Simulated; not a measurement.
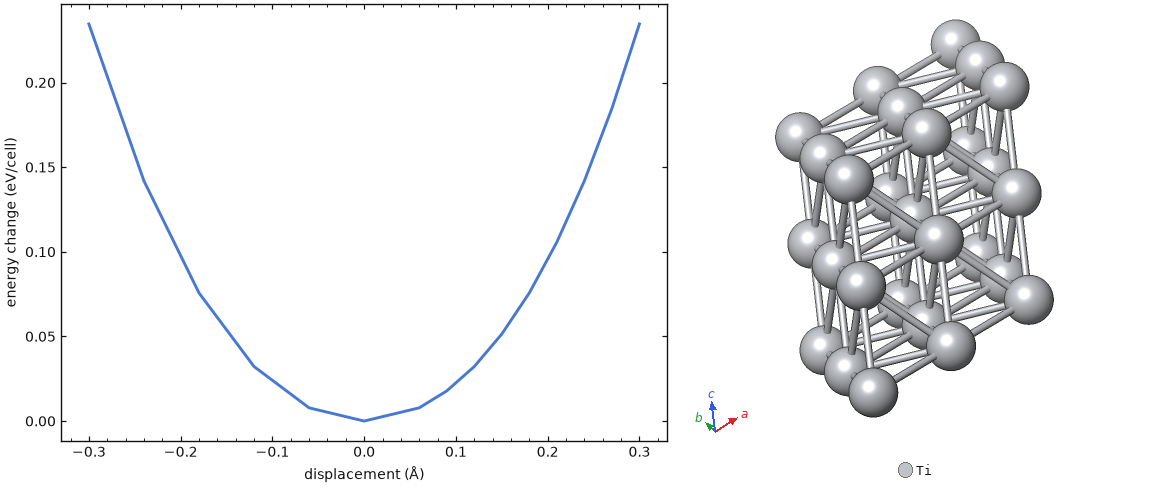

Plotted: energy change against displacement for Ti, space group Fm-3m (No. 225). The cell is drawn beside the plot.

The given structure:
```xyz
8
Lattice="4.0600 -4.0600 0.0000 4.0600 0.0000 4.0600 0.0000 -4.0600 4.0600" Properties=species:S:1:pos:R:3 pbc="T T T"
Ti    2.0300   -2.0300    0.0000
Ti    2.0300   -4.0600    2.0300
Ti    4.0600   -2.0300    2.0300
Ti    4.0600   -4.0600    4.0600
Ti    0.0000    0.0000    0.0000
Ti    0.0000   -2.0300    2.0300
Ti    2.0300    0.0000    2.0300
Ti    2.0300   -2.0300    4.0600
```

Method: one atom of a crystal moved along a line, all else fixed, by plane-wave density functional theory with PAW datasets, free energies less that of the undisturbed cell; scalar-relativistic. Level: r2SCAN, no spin polarisation.

wave cutoff 500 eV; k mesh 10×10×10; occupations Gaussian; smearing width 0.15 eV; k shift (0, 0, 0) (mesh steps); start as given; moved atom 1; direction (0.7071, 0.7071, 0) (Cartesian unit vector).

The points at displacement −0.24, −0.12, 0.06, 0.18 and 0.3 follow from computed ones by symmetry.

### Is the starting structure at a minimum along this coordinate?

Yes: the energy rises on both sides of the starting structure, which is therefore a minimum along this path.

### What does the calculation give for the harmonic force constant k (E = k x²/2 near the start)?

4.3 eV/Å².

Note: reference crystal is not relaxed.

Timing: 10 of the runs behind this (r2SCAN single point; inputs of 8 atoms) took 23 s to 2.1 min of wall time each (median 1.7 min), on 2 threads of Arm Neoverse V2 or Intel Xeon Platinum 8375C (Ice Lake). Launch command: `dft run input.yaml --threads 2 --pin off --max-ram 5120MiB --backend cpu --events-out ev --progress --plain --runs-dir out`. The hosts were shared, and the program was a development build.
